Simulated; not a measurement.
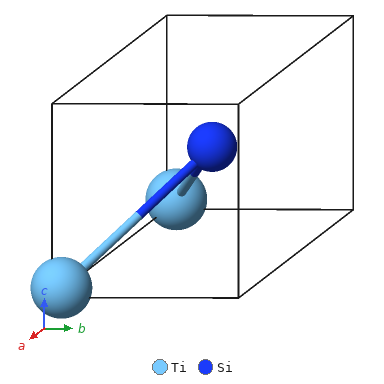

System: TiSi, space group Cmmm (No. 65). The picture shows the cell.

Starting cell:
```xyz
2
Lattice="3.8184 0.0000 0.0000 0.0000 1.8193 2.1026 0.0000 -1.8193 2.1026" Properties=species:S:1:pos:R:3 pbc="T T T"
Ti    0.0000    0.0000    0.2134
Si    1.9092    0.0000    2.3160
```

Method: all atoms of one element of a crystal moved along a line, all else fixed, by plane-wave density functional theory with PAW datasets, free energies less that of the undisturbed cell; scalar-relativistic. Level: PBE, no spin polarisation.

- wave cutoff: 420 eV
- k mesh: 16×22×22
- occupations: Gaussian
- smearing width: 0.15 eV
- k shift: (0, 0, 0) (mesh steps)
- start: relaxed
- moved element: Si
- direction: (1, 0, 0) (Cartesian unit vector)

Predict the energy change and force along the direction (sum over moved atoms) against displacement. The displacement takes the values −0.300, −0.150, 0.000, 0.075, 0.225 Å.

The energy rises on both sides of the starting structure, which is therefore the lowest of these points. The energy change is 0.3741 eV/cell at displacement −0.300 Å and 0.2061 eV/cell at 0.225 Å; the lowest computed point is at displacement 0.000 Å (0.0000 eV/cell), and no other minimum shows. The force along the direction (sum over moved atoms) falls from 2.61 eV/Å at displacement −0.300 Å to −1.88 eV/Å at 0.225 Å, and changes sign near 0.00 Å.

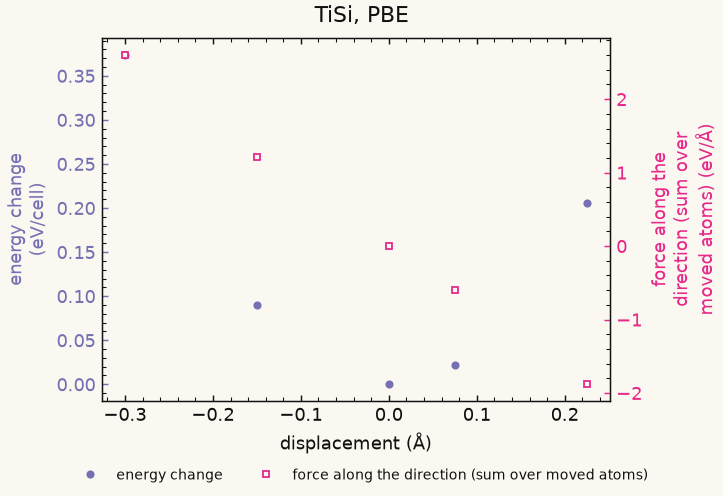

Cost: 5 of the runs behind this (PBE single point; inputs of 2 atoms) took 28 to 53 s of wall time each (median 35 s), on one thread of Arm Neoverse V2. Launch command: `dft run input.yaml --threads 1 --pin off --max-ram 2560MiB --backend cpu --events-out ev --progress --plain --runs-dir out`. The hosts were shared with other jobs. The program was a development build.
